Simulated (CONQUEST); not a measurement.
# BaTiO3: converge calculation

- system: BaTiO3 (5 atoms in the cell)
- method: Kohn-Sham DFT of a periodic cell, PBE, PseudoDojo NC PBE, no spin polarisation (CONQUEST 1.3)

The structure derives from an entry of the Crystallography Open Database. It belongs to a series of runs on one base structure; here: multisite_range = 14.

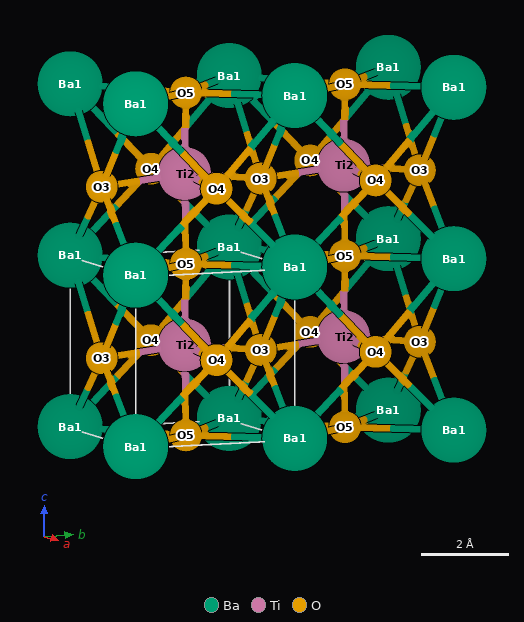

Figure 1. The input geometry (ball-and-stick view of the cell of the calculation, repeated 1 × 2 × 2, seen slightly off an axis; atoms are numbered from 1 in the order of the input).

## Summary

- outcome: converged
- space group (tolerance 0.01 Å): P1 (1)
- electrons treated: 40
- free energy: −3737.3496 eV
- Fermi energy of the self-consistent step: −9.357 eV
- gap on the k-point mesh: 1.92 eV
- pressure: 5.30 GPa
- largest force (length of the vector): 1.038 eV/Å
- hardware: 1 thread of AMD EPYC (Zen 3), 24 GiB of memory available, shared host
- wall time: 9 min
- peak memory: 1.7 GiB

## Notes

The cell is under a pressure of 5.3 GPa at this level, so it is not at its volume of zero pressure.

## Input
```
IO.Title BaTiO3
IO.Coordinates coords.dat
IO.FractionalAtomicCoords T
IO.Iprint 2
IO.Iprint_init 1
General.NumberOfSpecies 3
General.PseudopotentialType hamann
AtomMove.TypeOfRun static
AtomMove.FullStress T
Grid.GridCutoff 150
DM.SolutionMethod diagon
Diag.MPMesh T
Diag.GammaCentred T
Diag.MPMeshX 5
Diag.MPMeshY 5
Diag.MPMeshZ 5
Diag.kT 0.00183747
minE.SCTolerance 1e-6
Basis.MultisiteSF T
Multisite.LFD T
Multisite.Smear T
SC.MaxIters 100
IO.AtomChargeOutput T
%block ChemicalSpeciesLabel
1 137.330 Ba
2 47.880 Ti
3 16.000 O
%endblock
%block Ba
Atom.NumberOfSupports 5
Atom.MultisiteRange 14
Atom.LFDRange 14
%endblock
%block Ti
Atom.NumberOfSupports 10
Atom.MultisiteRange 14
Atom.LFDRange 14
%endblock
%block O
Atom.NumberOfSupports 4
Atom.MultisiteRange 14
Atom.LFDRange 14
%endblock
```

Run as:
```bash
OMP_NUM_THREADS=1 Conquest
```

## The program's output
```
Simulation cell dimensions:     7.5585 a0 x     7.5585 a0 x     7.5929 a0

      Atomic coordinates (a0)
         Atom         X         Y         Z  Species
            1    7.4436    0.0380    0.0622        1
            2    3.7995    3.8624    3.9511        2
            3    3.7725    7.4986    3.5539        3
            4    7.5327    3.8450    3.7205        3
            5    3.6462    3.9869    7.5164        3

         Monkhorst-Pack mesh:   5 x   5 x   5 gamma-centred
        This calculation includes non-local pseudopotentials,
         with a maximum core radius of     10.78210748

    Job title: BaTiO3
    Job to be run: static calculation

    Ground state search:
      Support functions represented with PAO basis
      Multi-site SFs used with local filter diagonalisation
      Non-spin-polarised electrons
      Solving for the K matrix using diagonalisation
      Using Fermi-Dirac smearing

    Integration grid size:     48 x   48 x   48

    Integration grid spacing:  0.157 a0 x 0.157 a0 x 0.158 a0

    Number of species:  3
    --------------------------------------------------------
    |   #  mass (au)  Charge (e)  SF Rad (a0)  NSF  Label  |
    --------------------------------------------------------
    |   1    137.330      10.000       24.782    5  Ba     |
    |   2     47.880      12.000       22.227   10  Ti     |
    |   3     16.000       6.000       18.914    4  O      |
    --------------------------------------------------------

          PAOs are contracted to multi-site support functions
          SCF tolerance:                 0.00000100
          SCF iterations:               100

    The functional used will be GGA PBE96

           radial cut-off to be used is taken to be max PAO cut-off radius for this species:   10.782107

           greatest ang. mom. for making density from PAOs:  2

           radial cut-off to be used is taken to be max PAO cut-off radius for this species:    8.226919

           greatest ang. mom. for making density from PAOs:  2

           radial cut-off to be used is taken to be max PAO cut-off radius for this species:    4.914330

           greatest ang. mom. for making density from PAOs:  2
    Minimum blocs/proc is     1728. Maximum blocs/proc is     1728
    set_atom_dens: In set_atomic_density, electrons :      40.000000000000
 matrix_size & matrix_size_padH =           27          27
    Init_SFcoeff: Time for making initial multi-site SF coeffficients:       14730.44183300 ms

    Screened ion int: energy:    -102.917792012306 Ha

    new_SC_potl: Starting.  Tolerance:  0.10000E-05

    PulayMixSC: Starting Pulay mixing, A_up =  0.500 A_dn =  0.500
    PulayMixSC: Spin non-polarised calculation.
    Init_SFcoeff: Time for making initial multi-site SF coeffficients:       14791.79147600 ms
          Harris-Foulkes Energy            :      -137.548463375386945 Ha
          (TS=0 as O(N) or entropic contribution is negligible)
          DFT Total Energy                 :      -136.841841934557920 Ha
          Total number of electrons        :        39.999999999999758
    PulayMixSC: Pulay iteration     1 residual:              0.95209E-02
    Init_SFcoeff: Time for making initial multi-site SF coeffficients:       14808.31531800 ms
          Harris-Foulkes Energy            :      -137.625227957823370 Ha
          GroundState Energy (E-(1/2)TS)   :      -137.626095106334361 Ha
          Free Energy (E-TS)               :      -137.626962254845381 Ha
          DFT Total Energy                 :      -134.523632715821350 Ha
          Total number of electrons        :        40.000009516889861
    PulayMixSC: Pulay iteration     2 residual:              0.18944E-01
    Init_SFcoeff: Time for making initial multi-site SF coeffficients:       14648.32155500 ms
          Harris-Foulkes Energy            :      -137.393663386974538 Ha
          (TS=0 as O(N) or entropic contribution is negligible)
          DFT Total Energy                 :      -137.226513521764360 Ha
          Total number of electrons        :        40.000011935101028
    PulayMixSC: Pulay iteration     3 residual:              0.40810E-02
    Init_SFcoeff: Time for making initial multi-site SF coeffficients:       14678.64355500 ms
          Harris-Foulkes Energy            :      -137.360766732975804 Ha
          (TS=0 as O(N) or entropic contribution is negligible)
          DFT Total Energy                 :      -137.300575188328025 Ha
          Total number of electrons        :        40.000013366852862
    PulayMixSC: Pulay iteration     4 residual:              0.24982E-02
    Init_SFcoeff: Time for making initial multi-site SF coeffficients:       14814.54365500 ms
          Harris-Foulkes Energy            :      -137.345434371778566 Ha
          (TS=0 as O(N) or entropic contribution is negligible)
          DFT Total Energy                 :      -137.343542777818527 Ha
          Total number of electrons        :        40.000017013275546
    PulayMixSC: Pulay iteration     5 residual:              0.60625E-03
    Init_SFcoeff: Time for making initial multi-site SF coeffficients:       14618.44429500 ms
          Harris-Foulkes Energy            :      -137.345215585400013 Ha
          (TS=0 as O(N) or entropic contribution is negligible)
          DFT Total Energy                 :      -137.344482561474820 Ha
          Total number of electrons        :        40.000019252517646
    PulayMixSC: Pulay iteration     6 residual:              0.30457E-03
    Init_SFcoeff: Time for making initial multi-site SF coeffficients:       14434.72654500 ms
          Harris-Foulkes Energy            :      -137.345152012184258 Ha
          (TS=0 as O(N) or entropic contribution is negligible)
          DFT Total Energy                 :      -137.344727589005515 Ha
          Total number of electrons        :        40.000019356956095
    PulayMixSC: Pulay iteration     7 residual:              0.20722E-03
    Init_SFcoeff: Time for making initial multi-site SF coeffficients:       14369.62440800 ms
          Harris-Foulkes Energy            :      -137.345080927799216 Ha
          (TS=0 as O(N) or entropic contribution is negligible)
          DFT Total Energy                 :      -137.345004877985417 Ha
          Total number of electrons        :        40.000019704311285
    PulayMixSC: Pulay iteration     8 residual:              0.87682E-04
    Init_SFcoeff: Time for making initial multi-site SF coeffficients:       14499.16707800 ms
          Harris-Foulkes Energy            :      -137.345064099153859 Ha
          (TS=0 as O(N) or entropic contribution is negligible)
          DFT Total Energy                 :      -137.345063359715766 Ha
          Total number of electrons        :        40.000019718476388
    PulayMixSC: Pulay iteration     9 residual:              0.99045E-05
    Init_SFcoeff: Time for making initial multi-site SF coeffficients:       14720.88718500 ms
          Harris-Foulkes Energy            :      -137.345063964246350 Ha
          (TS=0 as O(N) or entropic contribution is negligible)
          DFT Total Energy                 :      -137.345063835769338 Ha
          Total number of electrons        :        40.000019741404138
    PulayMixSC: Pulay iteration    10 residual:              0.44363E-05
    Init_SFcoeff: Time for making initial multi-site SF coeffficients:       14945.77595000 ms
          Harris-Foulkes Energy            :      -137.345063998707417 Ha
          (TS=0 as O(N) or entropic contribution is negligible)
          DFT Total Energy                 :      -137.345063986957655 Ha
          Total number of electrons        :        40.000019747697941
    PulayMixSC: Pulay iteration    11 residual:              0.17179E-05
    Init_SFcoeff: Time for making initial multi-site SF coeffficients:       14804.27366200 ms
          Harris-Foulkes Energy            :      -137.345063894518319 Ha
          (TS=0 as O(N) or entropic contribution is negligible)
          DFT Total Energy                 :      -137.345063893200575 Ha
          Total number of electrons        :        40.000019748937142
    PulayMixSC: Pulay iteration    12 residual:              0.56510E-06
    PulayMixSC: Reached SCF tolerance of  0.56510E-06 after     12 iterations
      | Number of electrons      =        40.000020
      |* band energy as 2Tr[K.H] =       -35.079862772648873 Ha
      |  screened ion-ion energy =      -102.917792012305853 Ha
      |  Ha correction           =        -0.422782239072191 Ha
      |  XC correction           =         1.075374862573638 Ha
      |* Harris-Foulkes energy   =      -137.345063894518319 Ha
      |* DFT total energy        =      -137.345063893200575 Ha
      |  estimated accuracy      =        -0.000000001317744 Ha

    force: Forces on atoms (Ha/a0)
    force:  Atom   X              Y              Z
    force:     1   0.0077704515   0.0032693504  -0.0040346126
    force:     2  -0.0041373676   0.0051104649  -0.0019551257
    force:     3  -0.0016778681   0.0136378271   0.0137104701
    force:     4  -0.0077043246  -0.0074345932   0.0045635281
    force:     5   0.0052976401  -0.0148819353  -0.0125531776

    force: Maximum force :        0.01488194(Ha/a0) on atom         5 in y direction
    force: Force Residual:        0.01451731 Ha/a0
    force: Total stress:         -5.26734722    -0.09358569    -0.10977679 GPa
                            -0.09251406    -4.84683168    -0.11322574
                            -0.10928190    -0.11405431    -5.78044323
    force: Average pressure:      5.29820738 GPa

    force: Finished force
    get_E_and_F: Change in energy during last step of electronic optimisation:  0.10419E-06

    BIBLIOGRAPHY: Please consider citing the following references in the conquest.bib file

    CONQUEST:         Bowler2002pt, Miyazaki2004, Nakata2020
    Basis:            Bowler2019, Nakata2014, Nakata2015
    DM:               Bowler:2006xr
    Pseudopotentials: Hamann2013, Bowler2019
    XC functional:    Perdew1996
```

## File coords.dat
```
    7.5585265533     0.0000000000     0.0000000000
    0.0000000000     7.5585265533     0.0000000000
    0.0000000000     0.0000000000     7.5929195687
5
  0.9848010000   0.0050340000   0.0081960000 1 T T T
  0.5026790000   0.5109990000   0.5203640000 2 T T T
  0.4990990000   0.9920670000   0.4680490000 3 T T T
  0.9965800000   0.5087000000   0.4899930000 3 T T T
  0.4823970000   0.5274750000   0.9899250000 3 T T T
```

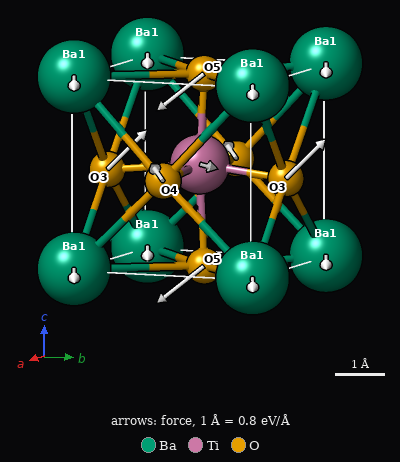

Figure 2. Forces on the atoms as white arrows (ball-and-stick view of the cell of the calculation, seen slightly off an axis; atoms are numbered from 1 in the order of the input). The largest act on O5 (1.04 eV/Å); O3 (1.00 eV/Å); O4 (0.60 eV/Å); Ba1 (0.48 eV/Å), among others. The geometry is not a stationary point of this energy.

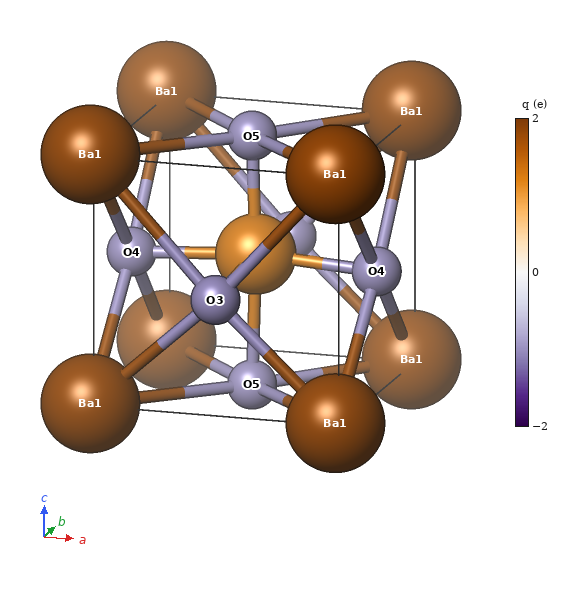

Figure 3. Mulliken charges, as the colour of each atom (ball-and-stick view of the cell of the calculation, seen slightly off an axis; atoms are numbered from 1 in the order of the input). By element: Ba +1.86, Ti +1.32 and O −1.08 to −1.04 e.
